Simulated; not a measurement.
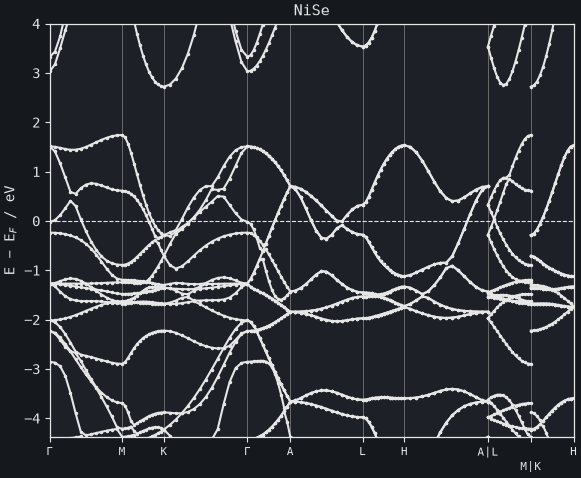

Describe the figure.

Band structure of NiAs-type NiSe, space group P6_3/mmc, 4 atoms in the cell (a = 3.661 Å, c = 5.356 Å (hexagonal axes)). Level of theory: PBE, PseudoDojo standard (PBE files), collinear spin, ferromagnetic start that ends with little or no moment, no spin-orbit coupling, 8×8×5 k mesh, 1333 eV cutoff, Fermi-Dirac smearing of 0.05 eV. Energies are counted from the Fermi level.

A metal: bands cross the Fermi level along this path. At K the nearest levels lie 0.29 eV below and 2.72 eV above the Fermi level.

Spin-orbit coupling is left out, which matters for Se. Bands are joined in order of energy, so crossings between the computed points show as kinks or gaps.

Cost: the PBE band structure behind this (4 atoms in its input) needed 2.1 min of wall time on 2 threads of Intel Xeon at 2.5 GHz (Skylake/Cascade Lake), with a peak memory of 1.8 GiB. The host was shared, and the program was a development build.
